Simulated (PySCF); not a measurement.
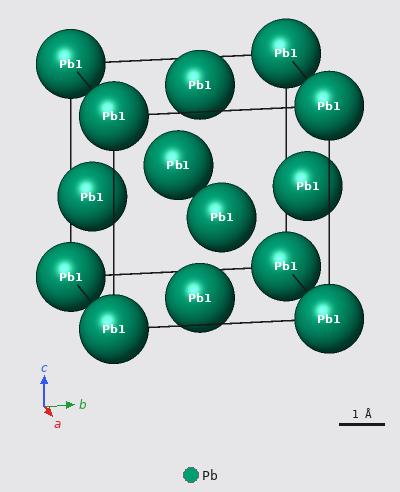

Fig. 1: The structure (spheres-only view of the cell 4 times as large as that of the calculation, set on its symmetry axes, seen slightly off an axis; atoms are numbered from 1 in the order of the input). An atom can appear more than once, as a periodic image.

## Band-structure run, with input and output: Pb (part 1 of 3)

Pb (Fm-3m, 1 atom in the cell), computed with Kohn-Sham DFT of a periodic cell in Gaussian orbitals, r2SCAN, DZVP-MOLOPT-SR/GTH-PBE, no spin polarisation (PySCF 2.14.0).

The structure derives from an entry of the Crystallography Open Database. It belongs to a series of runs on one base structure; here: functional = r2SCAN.

## The input
```python
import json
import numpy as np
from pyscf.pbc import gto, scf, dft, df
from pyscf.pbc.tools import pyscf_ase
import spglib
from ase import Atoms
from ase.io import read

conv = read('Pb.cif')
a, x, z = spglib.find_primitive((conv.cell[:], conv.get_scaled_positions(), conv.numbers), symprec=1e-4)
atoms = Atoms(z, cell=a, scaled_positions=x, pbc=True)
cell = pyscf_ase.cell_from_ase(atoms)
cell.basis = 'DZVP-MOLOPT-SR-GTH-q4'
cell.pseudo = 'GTH-PBE-q4'
cell.ke_cutoff = 58  # hartree
cell.exp_to_discard = 0.02
cell.precision = 1e-08
cell.space_group_symmetry = True
cell.symmorphic = False
cell.max_memory = 5880  # MB
cell.verbose = 4
cell.build()

res = {}
kpts = cell.make_kpts([7, 7, 7], space_group_symmetry=True, time_reversal_symmetry=True)
cell.space_group_symmetry = False  # the mesh holds the operations; no search on the supercells of the integral code
mf = dft.KRKS(cell, kpts, xc='r2scan')
mf = mf.multigrid_numint()
mf = mf.smearing(sigma=0.00183747, method='fermi')  # hartree
mf.conv_tol = 1e-07
mf.max_cycle = 60

atoms.calc = pyscf_ase.PySCF(method=mf)
print('ASE energy = %.8f eV' % atoms.get_potential_energy())
mf = atoms.calc.method_scan
res.update(converged=bool(mf.converged), e_tot=mf.e_tot, nelec=cell.nelectron, nao=cell.nao, mesh=list(map(int, cell.mesh)), a=cell.lattice_vectors().tolist(), coords=cell.atom_coords().tolist(),
           mo_energy=[np.real(x).tolist() for x in mf.mo_energy], mo_occ=[np.real(x).tolist() for x in mf.mo_occ])
res.update(e_free=mf.e_free, e_zero=mf.e_zero)
res.update(kpts=kpts.kpts_scaled_ibz.tolist(), weights=kpts.weights_ibz.tolist())
res['parts'] = {k: float(np.real(v)) for k, v in mf.scf_summary.items() if np.isscalar(v)}
json.dump(res, open('results.json', 'w'))
if not mf.converged:
    raise SystemExit('SCF not converged')

print('levels (eV)')
for i, kp in enumerate(res['kpts'][:40]):
    print('k %7.4f %7.4f %7.4f  ' % tuple(kp), ' '.join('%.3f' % (x * 27.211386) for x in res['mo_energy'][i][:7]))

mf = mf.to_khf()  # unfold to the whole mesh
kpts = mf.kpts
# Mulliken populations
dm, s = np.asarray(mf.make_rdm1()), np.asarray(mf.get_ovlp())
sites = cell.aoslice_by_atom()[:, 2:]
tot = np.einsum('kij,kji->i', dm, s).real / len(kpts)
res['mulliken'] = [cell.atom_charge(i) - tot[a0:a1].sum() for i, (a0, a1) in enumerate(sites)]
print('Mulliken charges', np.round(res['mulliken'], 5))

path = pyscf_ase.bandpath(cell, npoints=40)
scaled = path.kpts
e_kn = mf.get_bands(cell.get_abs_kpts(scaled))[0]
res.update(band_k=np.asarray(scaled).tolist(), bands=np.asarray(e_kn).real.tolist())
for kp, e in zip(scaled, np.asarray(e_kn).real):
    print('k %7.4f %7.4f %7.4f  ' % tuple(kp), ' '.join('%8.3f' % (x * 27.211386) for x in e[:8]))
res['done'] = True
json.dump(res, open('results.json', 'w'))
```

## File Pb.cif
```
data_Pb
_cell_length_a 4.95004000
_cell_length_b 4.95004000
_cell_length_c 4.95004000
_cell_angle_alpha 90.00000000
_cell_angle_beta 90.00000000
_cell_angle_gamma 90.00000000
_space_group_name_H-M_alt 'Fm-3m'
_space_group_name_Hall '-F 4 2 3'
_space_group_IT_number 225
loop_
_space_group_symop_operation_xyz
'x,y,z'
'-x,-y,-z'
'-y,x,z'
'y,-x,-z'
'-x,-y,z'
'x,y,-z'
'y,-x,z'
'-y,x,-z'
'x,-y,-z'
'-x,y,z'
'-y,-x,-z'
'y,x,z'
'-x,y,-z'
'x,-y,z'
'y,x,-z'
'-y,-x,z'
'z,x,y'
'-z,-x,-y'
'z,-y,x'
'-z,y,-x'
'z,-x,-y'
'-z,x,y'
'z,y,-x'
'-z,-y,x'
'-z,x,-y'
'z,-x,y'
'-z,-y,-x'
'z,y,x'
'-z,-x,y'
'z,x,-y'
'-z,y,x'
'z,-y,-x'
'y,z,x'
'-y,-z,-x'
'x,z,-y'
'-x,-z,y'
'-y,z,-x'
'y,-z,x'
'-x,z,y'
'x,-z,-y'
'-y,-z,x'
'y,z,-x'
'-x,-z,-y'
'x,z,y'
'y,-z,-x'
'-y,z,x'
'x,-z,y'
'-x,z,-y'
'x,y+1/2,z+1/2'
'-x,-y+1/2,-z+1/2'
'-y,x+1/2,z+1/2'
'y,-x+1/2,-z+1/2'
'-x,-y+1/2,z+1/2'
'x,y+1/2,-z+1/2'
'y,-x+1/2,z+1/2'
'-y,x+1/2,-z+1/2'
'x,-y+1/2,-z+1/2'
'-x,y+1/2,z+1/2'
'-y,-x+1/2,-z+1/2'
'y,x+1/2,z+1/2'
'-x,y+1/2,-z+1/2'
'x,-y+1/2,z+1/2'
'y,x+1/2,-z+1/2'
'-y,-x+1/2,z+1/2'
'z,x+1/2,y+1/2'
'-z,-x+1/2,-y+1/2'
'z,-y+1/2,x+1/2'
'-z,y+1/2,-x+1/2'
'z,-x+1/2,-y+1/2'
'-z,x+1/2,y+1/2'
'z,y+1/2,-x+1/2'
'-z,-y+1/2,x+1/2'
'-z,x+1/2,-y+1/2'
'z,-x+1/2,y+1/2'
'-z,-y+1/2,-x+1/2'
'z,y+1/2,x+1/2'
'-z,-x+1/2,y+1/2'
'z,x+1/2,-y+1/2'
'-z,y+1/2,x+1/2'
'z,-y+1/2,-x+1/2'
'y,z+1/2,x+1/2'
'-y,-z+1/2,-x+1/2'
'x,z+1/2,-y+1/2'
'-x,-z+1/2,y+1/2'
'-y,z+1/2,-x+1/2'
'y,-z+1/2,x+1/2'
'-x,z+1/2,y+1/2'
'x,-z+1/2,-y+1/2'
'-y,-z+1/2,x+1/2'
'y,z+1/2,-x+1/2'
'-x,-z+1/2,-y+1/2'
'x,z+1/2,y+1/2'
'y,-z+1/2,-x+1/2'
'-y,z+1/2,x+1/2'
'x,-z+1/2,y+1/2'
'-x,z+1/2,-y+1/2'
'x+1/2,y,z+1/2'
'-x+1/2,-y,-z+1/2'
'-y+1/2,x,z+1/2'
'y+1/2,-x,-z+1/2'
'-x+1/2,-y,z+1/2'
'x+1/2,y,-z+1/2'
'y+1/2,-x,z+1/2'
'-y+1/2,x,-z+1/2'
'x+1/2,-y,-z+1/2'
'-x+1/2,y,z+1/2'
'-y+1/2,-x,-z+1/2'
'y+1/2,x,z+1/2'
'-x+1/2,y,-z+1/2'
'x+1/2,-y,z+1/2'
'y+1/2,x,-z+1/2'
'-y+1/2,-x,z+1/2'
'z+1/2,x,y+1/2'
'-z+1/2,-x,-y+1/2'
'z+1/2,-y,x+1/2'
'-z+1/2,y,-x+1/2'
'z+1/2,-x,-y+1/2'
'-z+1/2,x,y+1/2'
'z+1/2,y,-x+1/2'
'-z+1/2,-y,x+1/2'
'-z+1/2,x,-y+1/2'
'z+1/2,-x,y+1/2'
'-z+1/2,-y,-x+1/2'
'z+1/2,y,x+1/2'
'-z+1/2,-x,y+1/2'
'z+1/2,x,-y+1/2'
'-z+1/2,y,x+1/2'
'z+1/2,-y,-x+1/2'
'y+1/2,z,x+1/2'
'-y+1/2,-z,-x+1/2'
'x+1/2,z,-y+1/2'
'-x+1/2,-z,y+1/2'
'-y+1/2,z,-x+1/2'
'y+1/2,-z,x+1/2'
'-x+1/2,z,y+1/2'
'x+1/2,-z,-y+1/2'
'-y+1/2,-z,x+1/2'
'y+1/2,z,-x+1/2'
'-x+1/2,-z,-y+1/2'
'x+1/2,z,y+1/2'
'y+1/2,-z,-x+1/2'
'-y+1/2,z,x+1/2'
'x+1/2,-z,y+1/2'
'-x+1/2,z,-y+1/2'
'x+1/2,y+1/2,z'
'-x+1/2,-y+1/2,-z'
'-y+1/2,x+1/2,z'
'y+1/2,-x+1/2,-z'
'-x+1/2,-y+1/2,z'
'x+1/2,y+1/2,-z'
'y+1/2,-x+1/2,z'
'-y+1/2,x+1/2,-z'
'x+1/2,-y+1/2,-z'
'-x+1/2,y+1/2,z'
'-y+1/2,-x+1/2,-z'
'y+1/2,x+1/2,z'
'-x+1/2,y+1/2,-z'
'x+1/2,-y+1/2,z'
'y+1/2,x+1/2,-z'
'-y+1/2,-x+1/2,z'
'z+1/2,x+1/2,y'
'-z+1/2,-x+1/2,-y'
'z+1/2,-y+1/2,x'
'-z+1/2,y+1/2,-x'
'z+1/2,-x+1/2,-y'
'-z+1/2,x+1/2,y'
'z+1/2,y+1/2,-x'
'-z+1/2,-y+1/2,x'
'-z+1/2,x+1/2,-y'
'z+1/2,-x+1/2,y'
'-z+1/2,-y+1/2,-x'
'z+1/2,y+1/2,x'
'-z+1/2,-x+1/2,y'
'z+1/2,x+1/2,-y'
'-z+1/2,y+1/2,x'
'z+1/2,-y+1/2,-x'
'y+1/2,z+1/2,x'
'-y+1/2,-z+1/2,-x'
'x+1/2,z+1/2,-y'
'-x+1/2,-z+1/2,y'
'-y+1/2,z+1/2,-x'
'y+1/2,-z+1/2,x'
'-x+1/2,z+1/2,y'
'x+1/2,-z+1/2,-y'
'-y+1/2,-z+1/2,x'
'y+1/2,z+1/2,-x'
'-x+1/2,-z+1/2,-y'
'x+1/2,z+1/2,y'
'y+1/2,-z+1/2,-x'
'-y+1/2,z+1/2,x'
'x+1/2,-z+1/2,y'
'-x+1/2,z+1/2,-y'
loop_
_atom_site_label
_atom_site_type_symbol
_atom_site_symmetry_multiplicity
_atom_site_Wyckoff_symbol
_atom_site_fract_x
_atom_site_fract_y
_atom_site_fract_z
_atom_site_occupancy
Pb1 Pb 4 a 0.0000000000 0.0000000000 0.0000000000 1
```

Launch command:
```bash
OMP_NUM_THREADS=4 python -u run.py > log
```

## The program's output
```
Discarded 0 diffused primitive functions, 0 contracted functions

PySCF version 2.14.0

[INPUT] verbose = 4
[INPUT] num. atoms = 1
[INPUT] num. electrons = 4
[INPUT] charge = 0
[INPUT] spin (= nelec alpha-beta = 2S) = 0
[INPUT] symmetry False subgroup None
[INPUT] Mole.unit = angstrom
[INPUT] Symbol           X                Y                Z      unit          X                Y                Z       unit  Magmom
[INPUT]  1 Pb     0.000000000000   0.000000000000   0.000000000000 AA    0.000000000000   0.000000000000   0.000000000000 Bohr   0.0

nuclear repulsion = -3.92110694027915
number of shells = 3
number of NR pGTOs = 45
number of NR cGTOs = 13
basis = DZVP-MOLOPT-SR-GTH-q4
ecp = {}
lattice vectors  a1 [0.000000000, 4.677109953, 4.677109953]
                 a2 [4.677109953, 0.000000000, 4.677109953]
                 a3 [4.677109953, 4.677109953, 0.000000000]
dimension = 3
low_dim_ft_type = None
Cell volume = 204.627
exp_to_discard = 0.02
rcut = 29.603194992174124 (nimgs = [6 6 6])
precision = 1e-08
pseudo = GTH-PBE-q4
ke_cutoff = 58
    = [25 25 25] mesh (15625 PWs)
[Cell] Point group symbol:  m-3m
time reversal: False
k-points in IBZ                         weights
  0:  0.000000,  0.000000,  0.000000    1/343
  1:  0.571429,  0.571429, -0.000000    6/343
  2:  0.571429,  0.571429,  0.571429    8/343
  3:  0.714286,  0.714286, -0.000000    6/343
  4:  0.714286,  0.714286,  0.285714    24/343
  5:  0.714286,  0.714286,  0.428571    12/343
  6:  0.714286,  0.714286,  0.714286    8/343
  7:  0.857143,  0.428571,  0.428571    12/343
  8:  0.857143,  0.571429,  0.285714    24/343
  9:  0.857143,  0.571429,  0.428571    24/343
 10:  0.857143,  0.571429,  0.571429    24/343
 11:  0.857143,  0.714286,  0.428571    48/343
 12:  0.857143,  0.714286,  0.571429    24/343
 13:  0.857143,  0.857143, -0.000000    6/343
 14:  0.857143,  0.857143,  0.142857    24/343
 15:  0.857143,  0.857143,  0.285714    24/343
 16:  0.857143,  0.857143,  0.428571    24/343
 17:  0.857143,  0.857143,  0.571429    24/343
 18:  0.857143,  0.857143,  0.714286    12/343
 19:  0.857143,  0.857143,  0.857143    8/343
Create scanner for <class 'pyscf.pbc.scf.smearing.SmearingKsymAdaptedKRKS'>
Set new lattice vectors
[[0.      2.47502 2.47502]
 [2.47502 0.      2.47502]
 [2.47502 2.47502 0.     ]]
New geometry
   1 Pb     0.000000000000   0.000000000000   0.000000000000 AA    0.000000000000   0.000000000000   0.000000000000 Bohr
Discarded 0 diffused primitive functions, 0 contracted functions
time reversal: False
k-points in IBZ                         weights
  0:  0.000000,  0.000000,  0.000000    1/343
  1:  0.000000,  0.000000,  0.142857    1/343
  2:  0.000000,  0.000000,  0.285714    1/343
  3:  0.000000,  0.000000,  0.428571    1/343
  4:  0.000000,  0.000000,  0.571429    1/343
  5:  0.000000,  0.000000,  0.714286    1/343
  6:  0.000000,  0.000000,  0.857143    1/343
  7: -0.000000,  0.142857,  0.000000    1/343
  8: -0.000000,  0.142857,  0.142857    1/343
  9:  0.000000,  0.142857,  0.285714    1/343
 10: -0.000000,  0.142857,  0.428571    1/343
 11: -0.000000,  0.142857,  0.571429    1/343
 12:  0.000000,  0.142857,  0.714286    1/343
 13: -0.000000,  0.142857,  0.857143    1/343
 14: -0.000000,  0.285714,  0.000000    1/343
 15: -0.000000,  0.285714,  0.142857    1/343
 16: -0.000000,  0.285714,  0.285714    1/343
 17: -0.000000,  0.285714,  0.428571    1/343
 18:  0.000000,  0.285714,  0.571429    1/343
 19:  0.000000,  0.285714,  0.714286    1/343
 20: -0.000000,  0.285714,  0.857143    1/343
 21: -0.000000,  0.428571,  0.000000    1/343
 22:  0.000000,  0.428571,  0.142857    1/343
 23:  0.000000,  0.428571,  0.285714    1/343
 24: -0.000000,  0.428571,  0.428571    1/343
 25:  0.000000,  0.428571,  0.571429    1/343
 26:  0.000000,  0.428571,  0.714286    1/343
 27:  0.000000,  0.428571,  0.857143    1/343
 28: -0.000000,  0.571429,  0.000000    1/343
 29:  0.000000,  0.571429,  0.142857    1/343
 30: -0.000000,  0.571429,  0.285714    1/343
 31:  0.000000,  0.571429,  0.428571    1/343
 32: -0.000000,  0.571429,  0.571429    1/343
 33: -0.000000,  0.571429,  0.714286    1/343
 34: -0.000000,  0.571429,  0.857143    1/343
 35: -0.000000,  0.714286,  0.000000    1/343
 36:  0.000000,  0.714286,  0.142857    1/343
 37:  0.000000,  0.714286,  0.285714    1/343
 38: -0.000000,  0.714286,  0.428571    1/343
 39: -0.000000,  0.714286,  0.571429    1/343
 40:  0.000000,  0.714286,  0.714286    1/343
 41: -0.000000,  0.714286,  0.857143    1/343
 42: -0.000000,  0.857143,  0.000000    1/343
 43:  0.000000,  0.857143,  0.142857    1/343
 44:  0.000000,  0.857143,  0.285714    1/343
 45: -0.000000,  0.857143,  0.428571    1/343
 46:  0.000000,  0.857143,  0.571429    1/343
 47: -0.000000,  0.857143,  0.714286    1/343
 48: -0.000000,  0.857143,  0.857143    1/343
 49:  0.142857, -0.000000, -0.000000    1/343
 50:  0.142857, -0.000000,  0.142857    1/343
 51:  0.142857,  0.000000,  0.285714    1/343
 52:  0.142857, -0.000000,  0.428571    1/343
 53:  0.142857,  0.000000,  0.571429    1/343
 54:  0.142857,  0.000000,  0.714286    1/343
 55:  0.142857, -0.000000,  0.857143    1/343
 56:  0.142857,  0.142857,  0.000000    1/343
 57:  0.142857,  0.142857,  0.142857    1/343
 58:  0.142857,  0.142857,  0.285714    1/343
 59:  0.142857,  0.142857,  0.428571    1/343
 60:  0.142857,  0.142857,  0.571429    1/343
 61:  0.142857,  0.142857,  0.714286    1/343
 62:  0.142857,  0.142857,  0.857143    1/343
 63:  0.142857,  0.285714, -0.000000    1/343
 64:  0.142857,  0.285714,  0.142857    1/343
 65:  0.142857,  0.285714,  0.285714    1/343
 66:  0.142857,  0.285714,  0.428571    1/343
 67:  0.142857,  0.285714,  0.571429    1/343
 68:  0.142857,  0.285714,  0.714286    1/343
 69:  0.142857,  0.285714,  0.857143    1/343
 70:  0.142857,  0.428571, -0.000000    1/343
 71:  0.142857,  0.428571,  0.142857    1/343
 72:  0.142857,  0.428571,  0.285714    1/343
 73:  0.142857,  0.428571,  0.428571    1/343
 74:  0.142857,  0.428571,  0.571429    1/343
 75:  0.142857,  0.428571,  0.714286    1/343
 76:  0.142857,  0.428571,  0.857143    1/343
 77:  0.142857,  0.571429,  0.000000    1/343
 78:  0.142857,  0.571429,  0.142857    1/343
 79:  0.142857,  0.571429,  0.285714    1/343
 80:  0.142857,  0.571429,  0.428571    1/343
 81:  0.142857,  0.571429,  0.571429    1/343
 82:  0.142857,  0.571429,  0.714286    1/343
 83:  0.142857,  0.571429,  0.857143    1/343
 84:  0.142857,  0.714286,  0.000000    1/343
 85:  0.142857,  0.714286,  0.142857    1/343
 86:  0.142857,  0.714286,  0.285714    1/343
 87:  0.142857,  0.714286,  0.428571    1/343
 88:  0.142857,  0.714286,  0.571429    1/343
 89:  0.142857,  0.714286,  0.714286    1/343
 90:  0.142857,  0.714286,  0.857143    1/343
 91:  0.142857,  0.857143, -0.000000    1/343
 92:  0.142857,  0.857143,  0.142857    1/343
 93:  0.142857,  0.857143,  0.285714    1/343
 94:  0.142857,  0.857143,  0.428571    1/343
 95:  0.142857,  0.857143,  0.571429    1/343
 96:  0.142857,  0.857143,  0.714286    1/343
 97:  0.142857,  0.857143,  0.857143    1/343
 98:  0.285714, -0.000000, -0.000000    1/343
 99:  0.285714, -0.000000,  0.142857    1/343
100:  0.285714, -0.000000,  0.285714    1/343
101:  0.285714, -0.000000,  0.428571    1/343
102:  0.285714,  0.000000,  0.571429    1/343
103:  0.285714,  0.000000,  0.714286    1/343
104:  0.285714, -0.000000,  0.857143    1/343
105:  0.285714,  0.142857,  0.000000    1/343
106:  0.285714,  0.142857,  0.142857    1/343
107:  0.285714,  0.142857,  0.285714    1/343
108:  0.285714,  0.142857,  0.428571    1/343
109:  0.285714,  0.142857,  0.571429    1/343
110:  0.285714,  0.142857,  0.714286    1/343
111:  0.285714,  0.142857,  0.857143    1/343
112:  0.285714,  0.285714,  0.000000    1/343
113:  0.285714,  0.285714,  0.142857    1/343
114:  0.285714,  0.285714,  0.285714    1/343
115:  0.285714,  0.285714,  0.428571    1/343
116:  0.285714,  0.285714,  0.571429    1/343
117:  0.285714,  0.285714,  0.714286    1/343
118:  0.285714,  0.285714,  0.857143    1/343
119:  0.285714,  0.428571,  0.000000    1/343
120:  0.285714,  0.428571,  0.142857    1/343
121:  0.285714,  0.428571,  0.285714    1/343
122:  0.285714,  0.428571,  0.428571    1/343
123:  0.285714,  0.428571,  0.571429    1/343
124:  0.285714,  0.428571,  0.714286    1/343
125:  0.285714,  0.428571,  0.857143    1/343
126:  0.285714,  0.571429, -0.000000    1/343
127:  0.285714,  0.571429,  0.142857    1/343
128:  0.285714,  0.571429,  0.285714    1/343
129:  0.285714,  0.571429,  0.428571    1/343
130:  0.285714,  0.571429,  0.571429    1/343
131:  0.285714,  0.571429,  0.714286    1/343
132:  0.285714,  0.571429,  0.857143    1/343
133:  0.285714,  0.714286,  0.000000    1/343
134:  0.285714,  0.714286,  0.142857    1/343
135:  0.285714,  0.714286,  0.285714    1/343
136:  0.285714,  0.714286,  0.428571    1/343
```
